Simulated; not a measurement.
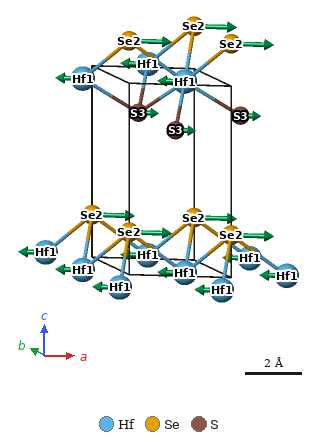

One vibrational mode of crystalline HfSeS at the zone centre. The green arrows give the relative displacements of the atoms. The picture is a ball-and-stick view of the cell of the calculation, seen slightly off an axis.

These are results of an electronic-structure code, DFT PBE, scalar-relativistic, plane waves, PAW, not measurements.

Input file:
```yaml
crystal:
  lattice:
    - [3.7112473334, 2.9e-09, 0.0]
    - [-1.8556236692, 3.214034469, 0.0]
    - [0.0, 0.0, 6.9908023837]
  atoms:
    - { symbol: Hf, position: [0.6666666667, 0.3333333333, 0.9886951283] }
    - { symbol: Se, position: [0.0, 0.0, 0.2215478253] }
    - { symbol: S, position: [0.3333333333, 0.6666666667, 0.7897570365] }
basis:
  ecutwfc: 420
kpoints:
  mp_grid: { grid: [12, 12, 4] }
hamiltonian:
  xc: pbe
scf:
  occupations: { method: fixed }
output:
  eigenvalues: true
phonons:
  method: dfpt
  dielectric: true
  rigid_motions: translations
  eigenvectors: true
  qmesh: [2, 2, 1]
  temperatures: { t_max: 1000, t_step: 100 }
  qpath:
    path:
      - [[0.0, 0.0, 0.0], [0.5, 0.0, 0.0], [0.33333333, 0.33333333, 0.0], [0.0, 0.0, 0.0], [0.0, 0.0, 0.5], [0.5, 0.0, 0.5], [0.33333333, 0.33333333, 0.5], [0.0, 0.0, 0.5]]
      - [[0.5, 0.0, 0.5], [0.5, 0.0, 0.0]]
      - [[0.33333333, 0.33333333, 0.5], [0.33333333, 0.33333333, 0.0]]
    npoints: 8
```

Launched with:
```bash
dft run input.yaml --threads 1 --pin off --max-ram 2560MiB --backend cpu --events-out ev --progress --plain --runs-dir out
```

Frequencies are those without the non-analytic (LO–TO) term.

Q: Describe the mode and give its frequency.

A: This is the E mode (doubly degenerate; one member of the set is drawn) at 102 cm⁻¹, the lowest optical level, infrared- and Raman-active by symmetry. The Se and S sublattices move against the Hf sublattice, along a; the kinetic energy is shared as Se 60 %, Hf 36 %, S 4 %. Its infrared intensity is 24 (D/Å)²/amu for the set.

Timing: the PBE phonon run behind this needed 8.8 min of wall time on one thread of Intel Xeon Platinum 8488C (Sapphire Rapids), with a peak memory of 2.2 GiB. The host was shared, and the program was a development build.
